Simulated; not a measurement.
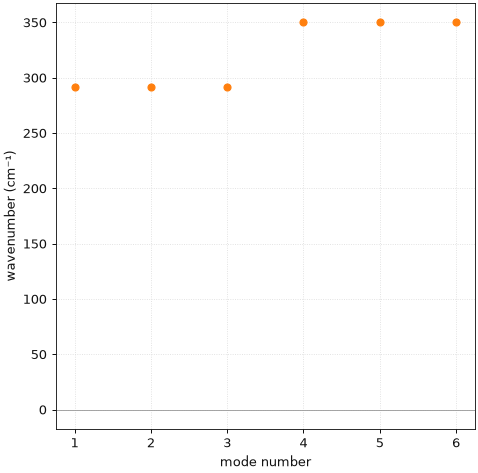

The figure shows the zone-centre optical phonon frequencies (the three acoustic modes are left out).

Method: harmonic phonon frequencies at the zone centre with atoms at rest in the given cell, without the long-range term of polar modes, the three translations left out, imaginary frequencies are negative; plane waves with PAW datasets, Γ-centred k mesh. Level: LDA, no spin polarisation.

**For which of these solids was it computed?**
A. BN, Fmm2 (No. 42), 8.8 Å³/atom
B. CaF₂, Fm-3m (No. 225), 12.3 Å³/atom
C. Cu, P6_3/mmc (No. 194), 10.9 Å³/atom

B, CaF₂: modes from 292.0 to 350.2 cm⁻¹. The others give: BN, modes from 762.9 to 1387.5 cm⁻¹; Cu, modes from 114.3 to 271.0 cm⁻¹.

For Cu, limits of the calculation: metal sensitive to the k mesh.

Time and hardware: 3 timed runs behind this (LDA phonon) needed 21 to 48 s of wall time each, on one thread of AMD EPYC 9R45 (Zen 5) or Intel Xeon Platinum 8375C (Ice Lake). The hosts were shared with other jobs. The program was a development build.
